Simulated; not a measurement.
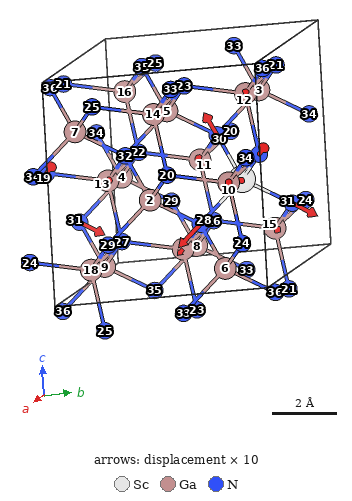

A relaxation of a defect cell of composition ScGa17N18. The starting structure is drawn; red arrows show the displacements, 10 times their true length.

The picture is a ball-and-stick view of the cell of the calculation, seen slightly off an axis.

The calculation used DFT PBEsol, scalar-relativistic, plane waves, PAW. Settings: plane-wave cutoff 420 eV; k-point mesh 2 × 2 × 2; occupations gaussian; smearing width 0.02 eV; mesh shifted by (0.5, 0.5, 0.5); no spin polarisation; atoms relaxed in a fixed cell; force threshold 0.03 eV/Å; at most 40 steps.

**Which element moves most?**

Nitrogen: up to 0.10 Å, against 0.03 Å for gallium.

**What did the optimiser do to the structure, and how much energy did it gain?**

The energy falls by 0.446 eV per cell of the calculation in 3 geometry steps. The largest force component goes from 2.2 to 0.017 eV/Å. The largest moves, 0.10 Å, are those of N atoms. By element the largest moves are N 0.10 Å, Ga 0.03 Å, Sc 0.02 Å. The cell doesn't change. Near-neighbour distances that change, for instance: N–Sc 1.953 → 2.059 Å, N–Sc 1.946 → 2.042 Å, Ga–N 1.946 → 1.924 Å, Ga–N 1.953 → 1.966 Å. Among the angles between lasting bonds that change: N–Ga–N 109.8° → 107.0°, Sc–N–Ga 109.2° → 106.5°, Ga–N–Ga 109.2° → 111.6°.

Limits of the set-up: the periodic images lie only 7.6 Å apart, so the values are limited by the cell's size.

The PBEsol relaxation behind this (36 atoms in its input) took 22 s of wall time on 8 threads of Arm Neoverse V1, with a peak memory of 1.1 GiB. The command was `dft run input.yaml --threads 8 --pin off --max-ram 16384MiB --backend cpu --events-out ev --progress --plain --runs-dir out`. The host was shared, so the time is rough. The program was a development build.
